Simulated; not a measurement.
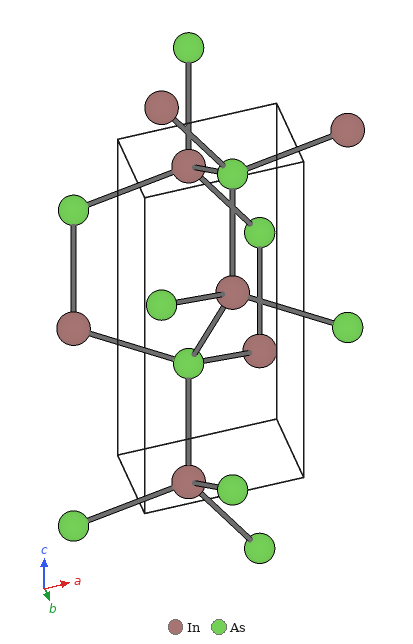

A ball-and-stick picture of a crystal structure, seen from a general direction. The conventional unit cell is outlined; an atom on or near a face, edge or corner is repeated at each equivalent position. Atoms just outside the outline that bond to atoms inside are added.

Explain the picture.

It has the composition InAs. The lattice is primitive hexagonal and the space group P6_3mc (No. 186). This arrangement goes by the name wurtzite. Counting shared atoms by their share gives 2 In, 2 As, or 4 atoms. Each In atom has four As in a tetrahedral arrangement around it. Each As atom has four In in a tetrahedral arrangement around it. The bonds build a three-dimensional framework.

Provenance: a structure listed in the Materials Project. The cell was then strained or its atoms displaced on purpose. It was relaxed at fixed volume with the program, DFT PBE, scalar-relativistic, plane waves, PAW.

Time and hardware: the PBE fixed-volume relaxation behind this (4 atoms in its input) needed 37 s on one thread of Intel Xeon Platinum 8488C (Sapphire Rapids). The host was shared, so the time is rough. The program was a development build.
